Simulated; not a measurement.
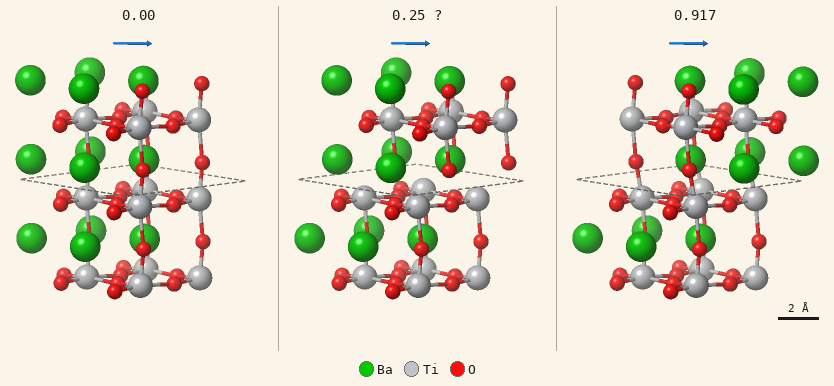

A scan of solid BaTiO$_{3}$ (R3m): the crystal above a cut along the (1 0 1) plane of the conventional cell (between a plane of O/Ti below and one of Ba/O above, 1.86 Å apart) is slid rigidly by fractions of an in-plane lattice vector 5.76 Å long (a generalised stacking fault). One cut stands in each cell, which starts 12.2 Å high; nothing is relaxed, and the dashed outline marks the cut, the arrow on top the direction of slip. Style: ball-and-stick. Shown: the layers on both sides of the cut, from the side, nearly along the cut plane.

Computed with DFT PBE, scalar-relativistic, plane waves, PAW. Settings: plane-wave cutoff 420 eV; k-point mesh 6 × 6 × 2; occupations gaussian; smearing width 0.05 eV; no spin polarisation. Energies (free energies at the smearing named) are counted from the relaxed crystal.

```tsv
slip (fraction of the lattice vector)	γ (mJ/m²)
0.0000	0
0.0833	640
0.1667	2451
0.2500	?
0.3333	7216
0.4167	9565
0.5000	10519
0.5833	9072
0.6667	6511
0.7500	4272
0.8333	2204
0.9167	588
```

Q: Fill in the missing row.

A: A straight line between the two neighbours gives 4834 mJ/m². A cubic through the four nearest rows (0.0833, 0.1667, 0.3333, 0.4167) gives, with Lagrange weights, (−0.1664)(640) + (0.6664)(2451) + (0.6664)(7216) + (−0.1664)(9565) = 4744 mJ/m². The calculation gives 4767 mJ/m², so the cubic is 23 mJ/m² too low and the straight line 67 mJ/m² too high, as the curve bends upwards here.

The whole profile:

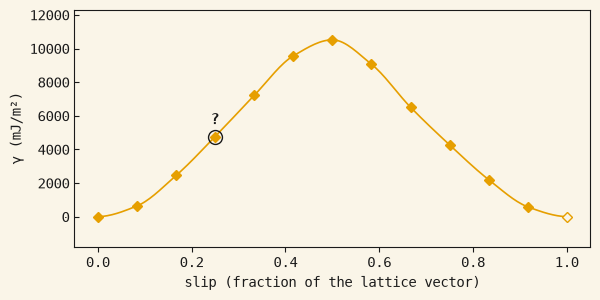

Run times: 12 of the runs behind this (PBE single point; inputs of 15 atoms) took 18 to 34 s of wall time each (median 26 s), on 2 threads of Arm Neoverse V1. Launch command: `dft run input.yaml --threads 2 --pin off --max-ram 5120MiB --backend cpu --events-out ev --progress --plain --runs-dir out`. The hosts were shared, and the program was a development build.
